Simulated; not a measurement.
Run report: GaP, single-point calculation (part 2 of 3)

The same run, continued: GaP (slab, 8 atoms in the cell); DFT PBE, scalar-relativistic, plane waves, PAW, spin-polarised; cutoff 420 eV, 9×9×1 k-mesh, Gaussian smearing of 0.05 eV, collinear spins. The structure derives from a Materials Project entry. It belongs to a series of runs on one base structure; here: spin: collinear.

Geometry of the input (Å; fractional positions):
```
3.8811  0.0000  0.0000
-1.9405  3.3611  0.0000
0.0000  0.0000  25.3957
P  0.3333  0.6667  0.2953
Ga 0.6667  0.3333  0.3270
P  0.6667  0.3333  0.4212
Ga 0.3333  0.6667  0.4529
P  0.3333  0.6667  0.5471
Ga 0.6667  0.3333  0.5788
P  0.6667  0.3333  0.6730
Ga 0.3333  0.6667  0.7047
```

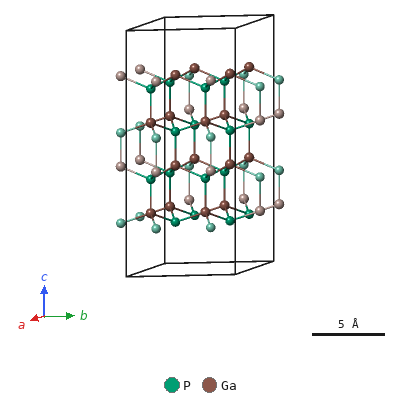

**Figure 1.** The structure (ball-and-stick view of the 2 × 2 repeat of the cell, with the vacuum cut short, seen slightly off an axis; neighbours outside the cell are drawn fainter). An atom can appear more than once, as a periodic image.

### Output, continued
```
SCF iter   1: F=—  HF=-18157.087524 eV  |F-HF|=—  |Δ(HF+E_count)|=         —  Δρ=4.31e-2 (↑3.91e-2 ↓4.31e-2)  dr2=2.05e1  dr2_m=4.29e0  M=0.000 μB ∫|m|=0.362 μB  β_m=0.30  ethr=3.10e-3  p=-0.000 e·Å  D=-1.59e-6 V/Å  ΔV_dip=0.00 eV  dr2_dipole=1.42e1  V_vac-E_F(+/−)=6.10/6.10 eV  ⟨swp⟩=9.8  Hψ=5205  notcnv=0  defer=3
efield: sawtooth ramp at fractional position 0.9800 (placed from the atoms, in the widest stretch of the axis that holds none; the zero of the levels goes with the place), width 0.0400; the density the first Hamiltonian is built on has a dipole p = -0.000 e·Å; the dipole correction subtracts the counter field D = -1.59e-6 V/Å, which shifts the + side's vacuum level by +0.00 eV against the − side's; the planar-averaged density in the ramp window peaks in size at 5.5e-6 e/Å³
preconditioner: auto → Resta (q_TF=auto, 2.116 Å⁻¹)  ε∞=2.7  [insulator: Δε(μ)=0.723 eV  Ē_g=13.452 eV  σ=0.050 eV  W_gap=1.00  n_scr=70 (ndim 8)  ℏωp=17.3 eV  f_vac=0.451  D(μ)=0.00/eV (n_scr^D=0)  ε∞_Penn≈2.7  vacuum switching on, ρ_ref=1.3e-2 e/Å³]
spin=Collinear: Resta preconditioning applied to the charge; magnetization (m = ρ↑ − ρ↓) channel mixes plain (no charge-response kernel on spin).
SCF iter   2: F=—  HF=-18180.710897 eV  |F-HF|=—  |Δ(HF+E_count)|=    2.36e1  Δρ=4.51e-2 (↑4.51e-2 ↓4.33e-2)  dr2=1.12e3  dr2_m=2.13e0  M=0.354 μB ∫|m|=0.484 μB  β_m=0.30  ethr=3.10e-3  p=0.874 e·Å  D=4.77e-1 V/Å  ΔV_dip=-12.12 eV  dr2_dipole=9.66e2  V_vac-E_F(+/−)=-0.68/11.45 eV  ⟨swp⟩=13.0  Hψ=4696  notcnv=0  defer=80  κ⁻¹=1.0e0(r=1)
preconditioner: auto → LDOS  [metal: Δε(μ)=0.017 eV  Ē_g=13.223 eV  σ=0.050 eV  W_gap=0.19  n_scr=70 (ndim 8)  ℏωp=17.3 eV  f_vac=0.454  D(μ)=4.39/eV (n_scr^D=12)]
spin=Collinear: LDOS preconditioning applied to the charge; magnetization (m = ρ↑ − ρ↓) channel mixes plain (no charge-response kernel on spin).
SCF iter   3: F=—  HF=-18156.239811 eV  |F-HF|=—  |Δ(HF+E_count)|=    2.45e1  Δρ=2.35e-2 (↑2.00e-2 ↓2.35e-2)  dr2=1.19e1  dr2_m=1.06e0  M=0.055 μB ∫|m|=0.207 μB  β_m=0.30  ethr=3.10e-3  p=0.077 e·Å  D=4.20e-2 V/Å  ΔV_dip=-1.07 eV  dr2_dipole=8.78e0  V_vac-E_F(+/−)=5.51/6.58 eV  ⟨swp⟩=6.4  Hψ=3227  notcnv=0  defer=82  κ⁻¹=6.4e-5(r=2)
SCF iter   4: F=—  HF=-18157.109949 eV  |F-HF|=—  |Δ(HF+E_count)|=   8.70e-1  Δρ=1.88e-2 (↑1.76e-2 ↓1.88e-2)  dr2=5.87e1  dr2_m=5.10e-1  M=0.413 μB ∫|m|=0.473 μB  β_m=0.30  ethr=3.10e-3  p=0.219 e·Å  D=1.20e-1 V/Å  ΔV_dip=-3.04 eV  dr2_dipole=4.89e1  V_vac-E_F(+/−)=3.71/6.74 eV  ⟨swp⟩=4.7  Hψ=1868  notcnv=0  defer=94  κ⁻¹=2.5e-5(r=3)
SCF iter   5: F=—  HF=-18157.573247 eV  |F-HF|=—  |Δ(HF+E_count)|=   4.63e-1  Δρ=1.68e-2 (↑1.63e-2 ↓1.68e-2)  dr2=6.37e1  dr2_m=2.55e-1  M=0.341 μB ∫|m|=0.386 μB  β_m=0.30  ethr=3.10e-3  p=0.250 e·Å  D=1.36e-1 V/Å  ΔV_dip=-3.47 eV  dr2_dipole=5.36e1  V_vac-E_F(+/−)=3.50/6.97 eV  ⟨swp⟩=2.1  Hψ=1453  notcnv=0  defer=74  κ⁻¹=1.1e-5(r=4)
SCF iter   6: F=—  HF=-18156.617569 eV  |F-HF|=—  |Δ(HF+E_count)|=   9.56e-1  Δρ=1.40e-2 (↑1.29e-2 ↓1.40e-2)  dr2=5.15e1  dr2_m=1.27e-1  M=0.384 μB ∫|m|=0.441 μB  β_m=0.54  ethr=3.10e-3  p=0.187 e·Å  D=1.02e-1 V/Å  ΔV_dip=-2.59 eV  dr2_dipole=4.28e1  V_vac-E_F(+/−)=3.95/6.54 eV  ⟨swp⟩=2.6  Hψ=1206  notcnv=0  defer=74
Mixer restart at iter 6: flushing history
spin-set hold released at iteration 6 (site moments contracting): the magnetisation degrees of freedom join the quasi-Newton model from the next iteration; the mixer history was flushed
SCF iter   7: F=—  HF=-18156.489479 eV  |F-HF|=—  |Δ(HF+E_count)|=   1.28e-1  Δρ=7.30e-3 (↑5.31e-3 ↓7.30e-3)  dr2=1.42e1  dr2_m=4.13e-2  M=0.000 μB ∫|m|=0.112 μB  β_m=0.25  ethr=3.10e-3  p=-0.007 e·Å  D=-3.70e-3 V/Å  ΔV_dip=0.09 eV  dr2_dipole=1.17e1  V_vac-E_F(+/−)=5.68/5.58 eV  ⟨swp⟩=5.5  Hψ=1891  notcnv=0  defer=78
density mixer auto → msr1: a metal under ldos (density of states about μ 0.29 of a free-electron gas's, 70 screened modes)
SCF iter   8: F=—  HF=-18155.911531 eV  |F-HF|=—  |Δ(HF+E_count)|=   5.78e-1  Δρ=5.72e-3 (↑4.19e-3 ↓5.72e-3)  dr2=6.28e0  dr2_m=3.71e-2  M=0.076 μB ∫|m|=0.132 μB  β_m=0.37  ethr=3.10e-3  p=0.068 e·Å  D=3.70e-2 V/Å  ΔV_dip=-0.94 eV  dr2_dipole=5.69e0  V_vac-E_F(+/−)=4.91/5.85 eV  ⟨swp⟩=4.0  Hψ=1627  notcnv=0  defer=76
SCF iter   9: F=—  HF=-18155.950230 eV  |F-HF|=—  |Δ(HF+E_count)|=   3.87e-2  Δρ=9.18e-3 (↑6.67e-3 ↓9.18e-3)  dr2=2.14e1  dr2_m=2.71e-2  M=0.438 μB ∫|m|=0.472 μB  β_m=0.14  ethr=3.10e-3  p=0.180 e·Å  D=9.83e-2 V/Å  ΔV_dip=-2.50 eV  dr2_dipole=1.78e1  V_vac-E_F(+/−)=3.84/6.33 eV  ⟨swp⟩=4.0  Hψ=1652  notcnv=0  defer=72  recentre
SCF iter  10: F=—  HF=-18155.803813 eV  |F-HF|=—  |Δ(HF+E_count)|=   1.46e-1  Δρ=3.98e-3 (↑2.90e-3 ↓3.98e-3)  dr2=2.54e0  dr2_m=1.90e-2  M=0.063 μB ∫|m|=0.154 μB  β_m=0.24  ethr=3.10e-3  p=0.111 e·Å  D=6.04e-2 V/Å  ΔV_dip=-1.53 eV  dr2_dipole=2.36e0  V_vac-E_F(+/−)=4.44/5.97 eV  ⟨swp⟩=3.2  Hψ=1311  notcnv=0  defer=65
SCF iter  11: F=—  HF=-18155.811673 eV  |F-HF|=—  |Δ(HF+E_count)|=   7.86e-3  Δρ=3.03e-3 (↑2.00e-3 ↓3.03e-3)  dr2=2.67e0  dr2_m=2.50e-3  M=0.020 μB ∫|m|=0.166 μB  β_m=0.62  ethr=3.10e-3  p=0.149 e·Å  D=8.16e-2 V/Å  ΔV_dip=-2.07 eV  dr2_dipole=2.29e0  V_vac-E_F(+/−)=3.98/6.06 eV  ⟨swp⟩=1.2  Hψ=1162  notcnv=0  defer=65
SCF iter  12: F=—  HF=-18155.775938 eV  |F-HF|=—  |Δ(HF+E_count)|=   3.57e-2  Δρ=6.93e-4 (↑6.93e-4 ↓6.64e-4)  dr2=8.47e-3  dr2_m=1.01e-3  M=0.138 μB ∫|m|=0.351 μB  β_m=0.66  ethr=3.10e-3  p=0.175 e·Å  D=9.54e-2 V/Å  ΔV_dip=-2.42 eV  dr2_dipole=3.06e-3  V_vac-E_F(+/−)=3.71/6.14 eV  ⟨swp⟩=1.0  Hψ=1030  notcnv=0  defer=65
SCF iter  13: F=—  HF=-18155.782233 eV  |F-HF|=—  |Δ(HF+E_count)|=   6.29e-3  Δρ=2.07e-3 (↑2.53e-4 ↓2.07e-3)  dr2=3.39e-1  dr2_m=3.85e-3  M=0.149 μB ∫|m|=0.577 μB  β_m=0.66  ethr=1.18e-5  p=0.183 e·Å  D=1.00e-1 V/Å  ΔV_dip=-2.54 eV  dr2_dipole=2.91e-1  V_vac-E_F(+/−)=3.62/6.16 eV  ⟨swp⟩=3.5  Hψ=1599  notcnv=0  defer=75
SCF iter  14: F=—  HF=-18155.900834 eV  |F-HF|=—  |Δ(HF+E_count)|=   1.19e-1  Δρ=6.61e-3 (↑1.44e-3 ↓6.61e-3)  dr2=6.44e0  dr2_m=2.16e-2  M=0.101 μB ∫|m|=1.447 μB  β_m=0.83  ethr=1.18e-5  p=0.203 e·Å  D=1.11e-1 V/Å  ΔV_dip=-2.81 eV  dr2_dipole=5.63e0  V_vac-E_F(+/−)=3.34/6.15 eV  ⟨swp⟩=3.8  Hψ=2257  notcnv=0  defer=74  recentre
SCF iter  15: F=—  HF=-18155.786620 eV  |F-HF|=—  |Δ(HF+E_count)|=   1.14e-1  Δρ=1.00e-3 (↑7.36e-4 ↓1.00e-3)  dr2=3.98e-3  dr2_m=2.14e-3  M=0.012 μB ∫|m|=0.661 μB  β_m=0.91  ethr=1.18e-5  p=0.169 e·Å  D=9.25e-2 V/Å  ΔV_dip=-2.35 eV  dr2_dipole=1.61e-3  V_vac-E_F(+/−)=3.72/6.07 eV  ⟨swp⟩=3.4  Hψ=2395  notcnv=0  defer=74
SCF iter  16: F=—  HF=-18155.805692 eV  |F-HF|=—  |Δ(HF+E_count)|=   1.91e-2  Δρ=1.82e-3 (↑4.83e-4 ↓1.82e-3)  dr2=1.85e-1  dr2_m=3.66e-3  M=-0.093 μB ∫|m|=1.037 μB  β_m=0.96  ethr=5.53e-6  p=0.167 e·Å  D=9.12e-2 V/Å  ΔV_dip=-2.32 eV  dr2_dipole=1.59e-1  V_vac-E_F(+/−)=3.73/6.05 eV  ⟨swp⟩=2.9  Hψ=2150  notcnv=0  defer=74  recentre
SCF iter  17: F=-18155.789767 eV  HF=-18155.803318 eV  |F-HF|=1.36e-2  |Δ(HF+E_count)|=   2.37e-3  Δρ=1.03e-3 (↑8.27e-4 ↓1.03e-3)  dr2=9.76e-3  dr2_m=1.81e-3  M=-0.074 μB ∫|m|=0.929 μB  β_m=0.52  ethr=5.53e-6  p=0.163 e·Å  D=8.88e-2 V/Å  ΔV_dip=-2.25 eV  dr2_dipole=5.69e-3  V_vac-E_F(+/−)=3.75/6.00 eV  ⟨swp⟩=2.2  Hψ=2063  notcnv=0  defer=74
SCF iter  18: F=-18155.806397 eV  HF=-18155.814147 eV  |F-HF|=7.75e-3  |Δ(HF+E_count)|=   1.08e-2  Δρ=7.54e-4 (↑6.33e-4 ↓7.54e-4)  dr2=4.33e-3  dr2_m=6.01e-4  M=-0.096 μB ∫|m|=1.114 μB  β_m=0.53  ethr=5.53e-6  p=0.156 e·Å  D=8.54e-2 V/Å  ΔV_dip=-2.17 eV  dr2_dipole=1.30e-3  V_vac-E_F(+/−)=3.78/5.95 eV  ⟨swp⟩=2.7  Hψ=2098  notcnv=0  defer=74
SCF iter  19: F=-18155.662567 eV  HF=-18155.797770 eV  |F-HF|=1.35e-1  |Δ(HF+E_count)|=   1.64e-2  Δρ=1.22e-3 (↑1.22e-3 ↓8.09e-4)  dr2=7.98e-2  dr2_m=2.47e-3  M=-0.050 μB ∫|m|=1.358 μB  β_m=0.53  ethr=5.53e-6  p=0.141 e·Å  D=7.73e-2 V/Å  ΔV_dip=-1.96 eV  dr2_dipole=6.67e-2  V_vac-E_F(+/−)=3.86/5.82 eV  ⟨swp⟩=3.9  Hψ=2437  notcnv=0  defer=79  recentre
SCF iter  20: F=-18155.519219 eV  HF=-18155.807847 eV  |F-HF|=2.89e-1  |Δ(HF+E_count)|=   1.01e-2  Δρ=9.12e-4 (↑9.12e-4 ↓8.53e-4)  dr2=1.58e-1  dr2_m=9.15e-4  M=-0.056 μB ∫|m|=1.363 μB  β_m=0.53  ethr=5.53e-6  p=0.148 e·Å  D=8.07e-2 V/Å  ΔV_dip=-2.05 eV  dr2_dipole=1.38e-1  V_vac-E_F(+/−)=3.82/5.87 eV  ⟨swp⟩=2.2  Hψ=1524  notcnv=0  defer=78  recentre
SCF iter  21: F=-18155.800819 eV  HF=-18155.813000 eV  |F-HF|=1.22e-2  |Δ(HF+E_count)|=   5.15e-3  Δρ=3.11e-4 (↑3.11e-4 ↓1.39e-4)  dr2=7.77e-3  dr2_m=1.25e-4  M=-0.081 μB ∫|m|=1.108 μB  β_m=0.55  ethr=5.53e-6  p=0.153 e·Å  D=8.34e-2 V/Å  ΔV_dip=-2.12 eV  dr2_dipole=4.89e-3  V_vac-E_F(+/−)=3.81/5.92 eV  ⟨swp⟩=3.2  Hψ=2179  notcnv=0  defer=77
SCF iter  22: F=-18155.812906 eV  HF=-18155.813550 eV  |F-HF|=6.45e-4  |Δ(HF+E_count)|=   5.50e-4  Δρ=1.32e-4 (↑1.32e-4 ↓1.27e-4)  dr2=7.72e-4  dr2_m=2.37e-5  M=-0.076 μB ∫|m|=1.153 μB  β_m=0.78  ethr=5.53e-6  p=0.151 e·Å  D=8.23e-2 V/Å  ΔV_dip=-2.09 eV  dr2_dipole=9.53e-6  V_vac-E_F(+/−)=3.81/5.90 eV  ⟨swp⟩=1.9  Hψ=1126  notcnv=0  defer=77
SCF iter  23: F=-18155.812771 eV  HF=-18155.813503 eV  |F-HF|=7.32e-4  |Δ(HF+E_count)|=   4.72e-5  Δρ=8.30e-5 (↑8.30e-5 ↓5.79e-5)  dr2=4.89e-4  dr2_m=7.20e-6  M=-0.069 μB ∫|m|=1.180 μB  β_m=0.78  ethr=1.07e-6  p=0.147 e·Å  D=8.05e-2 V/Å  ΔV_dip=-2.04 eV  dr2_dipole=2.82e-4  V_vac-E_F(+/−)=3.83/5.87 eV  ⟨swp⟩=2.0  Hψ=1332  notcnv=0  defer=77
SCF iter  24: F=-18155.813024 eV  HF=-18155.813520 eV  |F-HF|=4.96e-4  |Δ(HF+E_count)|=   1.69e-5  Δρ=6.43e-5 (↑6.43e-5 ↓2.86e-5)  dr2=3.00e-4  dr2_m=3.56e-6  M=-0.071 μB ∫|m|=1.176 μB  β_m=0.70  ethr=6.79e-7  p=0.147 e·Å  D=8.04e-2 V/Å  ΔV_dip=-2.04 eV  dr2_dipole=2.07e-4  V_vac-E_F(+/−)=3.83/5.87 eV  ⟨swp⟩=1.2  Hψ=1067  notcnv=0  defer=77
SCF iter  25: F=-18155.813226 eV  HF=-18155.813528 eV  |F-HF|=3.02e-4  |Δ(HF+E_count)|=   7.83e-6  Δρ=4.28e-5 (↑4.28e-5 ↓1.25e-5)  dr2=1.76e-4  dr2_m=1.49e-6  M=-0.073 μB ∫|m|=1.172 μB  β_m=0.61  ethr=4.17e-7  p=0.147 e·Å  D=8.04e-2 V/Å  ΔV_dip=-2.04 eV  dr2_dipole=1.29e-4  V_vac-E_F(+/−)=3.83/5.87 eV  ⟨swp⟩=1.4  Hψ=1052  notcnv=0  defer=77
SCF iter  26: F=-18155.813530 eV  HF=-18155.813531 eV  |F-HF|=6.01e-7  |Δ(HF+E_count)|=   3.07e-6  Δρ=1.11e-5 (↑9.65e-6 ↓1.11e-5)  dr2=1.13e-6  dr2_m=2.57e-7  M=-0.075 μB ∫|m|=1.164 μB  β_m=0.63  ethr=2.44e-7  p=0.148 e·Å  D=8.07e-2 V/Å  ΔV_dip=-2.05 eV  dr2_dipole=3.87e-7  V_vac-E_F(+/−)=3.83/5.87 eV  ⟨swp⟩=2.0  Hψ=1171  notcnv=0  defer=77
SCF iter  27: F=-18155.813527 eV  HF=-18155.813531 eV  |F-HF|=4.22e-6  |Δ(HF+E_count)|=   6.14e-7  Δρ=7.87e-6 (↑3.93e-6 ↓7.87e-6)  dr2=2.39e-6  dr2_m=8.07e-8  M=-0.075 μB ∫|m|=1.163 μB  β_m=0.63  ethr=1.57e-9  p=0.148 e·Å  D=8.07e-2 V/Å  ΔV_dip=-2.05 eV  dr2_dipole=2.13e-6  V_vac-E_F(+/−)=3.83/5.87 eV  ⟨swp⟩=3.0  Hψ=2101  notcnv=0  defer=77
SCF iter  28: F=-18155.813528 eV  HF=-18155.813531 eV  |F-HF|=3.09e-6  |Δ(HF+E_count)|=   7.61e-8  Δρ=5.52e-6 (↑2.21e-6 ↓5.52e-6)  dr2=1.73e-6  dr2_m=3.74e-8  M=-0.075 μB ∫|m|=1.163 μB  β_m=0.78  ethr=1.57e-9  p=0.148 e·Å  D=8.07e-2 V/Å  ΔV_dip=-2.05 eV  dr2_dipole=1.50e-6  V_vac-E_F(+/−)=3.83/5.88 eV  ⟨swp⟩=2.2  Hψ=1523  notcnv=0  defer=77
SCF iter  29: F=-18155.813531 eV  HF=-18155.813531 eV  |F-HF|=1.46e-7  |Δ(HF+E_count)|=   4.03e-8  Δρ=1.32e-6 (↑1.32e-6 ↓1.28e-6)  dr2=8.75e-8  dr2_m=1.59e-9  M=-0.075 μB ∫|m|=1.163 μB  β_m=0.67  ethr=1.39e-10  p=0.148 e·Å  D=8.07e-2 V/Å  ΔV_dip=-2.05 eV  dr2_dipole=5.62e-8  V_vac-E_F(+/−)=3.83/5.88 eV  ⟨swp⟩=22.0  Hψ=10749  notcnv=0
SCF iter  30: F=-18155.813531 eV  HF=-18155.813531 eV  |F-HF|=4.70e-8  |Δ(HF+E_count)|=   4.08e-9  Δρ=6.36e-7 (↑5.09e-7 ↓6.36e-7)  dr2=2.84e-8  dr2_m=5.80e-10  M=-0.075 μB ∫|m|=1.163 μB  β_m=0.66  ethr=1.21e-10  p=0.148 e·Å  D=8.07e-2 V/Å  ΔV_dip=-2.05 eV  dr2_dipole=2.05e-8  V_vac-E_F(+/−)=3.83/5.88 eV  ⟨swp⟩=9.1  Hψ=7416  notcnv=0
SCF iter  31: F=-18155.813531 eV  HF=-18155.813531 eV  |F-HF|=1.90e-9  |Δ(HF+E_count)|=  2.62e-10  Δρ=2.23e-7 (↑1.69e-7 ↓2.23e-7)  dr2=1.60e-9  dr2_m=7.14e-11  M=-0.075 μB ∫|m|=1.163 μB  ethr=3.95e-11  p=0.148 e·Å  D=8.07e-2 V/Å  ΔV_dip=-2.05 eV  dr2_dipole=7.21e-10  V_vac-E_F(+/−)=3.83/5.88 eV  ⟨swp⟩=8.0  Hψ=6564  notcnv=0
SCF 1 converged in 31 iterations: F = -18155.813531 eV  dr2 = 1.60e-9
  greatest PAW one-centre occupation: 0.995 electrons in one spin orbital (limit 2), on the Ga atom at site 7 (counted from 0), in its partial waves of l = 2
at 2 of the mixer's solves, the last at iteration 17, it left a direction of its history that read negative out of its fit and stepped the other way along it
WARN: the starting moments were not kept: 2 of 4 ended reversed and 1 kept their direction, counting a site from 0.1 of the cell's largest site moment. The largest reversed, site 7 (counted from 0, in the order of the report's site_moments_mub), started with +1.0 μB and closes at -1.1e-1 μB in its sphere. The net magnetisation is 7.5e-2 μB in size, at most 0.1 of the 4 μB that the starting moments add up to as vectors. The SCF closed on another magnetic arrangement than the starting moments describe; that does not show which of the two is lower. To try another start: change the starting moments (crystal.atoms[].spin, magnetization.per_species, magnetization.initial_magnetization, or on a non-collinear deck that types none of these the spinor_matrix: blocks that start its atoms; where the total moment is fixed, keep their sum and leave initial_magnetization as it is; typed ones take the place of any that the run laid by itself, positive ones on a crystal's lanthanoids without a Hubbard term where scf.initial_density.shell_occupations: [] is typed); see also scf.mixing.spin_hold.
```

Cost: the PBE single point behind this (8 atoms in its input) took 3.2 min of wall time on one thread of AMD EPYC (Zen 3), with a peak memory of 0.72 GiB. Launch command: `dft run input.yaml --threads 1 --pin off --max-ram 2560MiB --backend cpu --events-out ev --progress --plain --runs-dir out`. The host was shared, and the program was a development build.
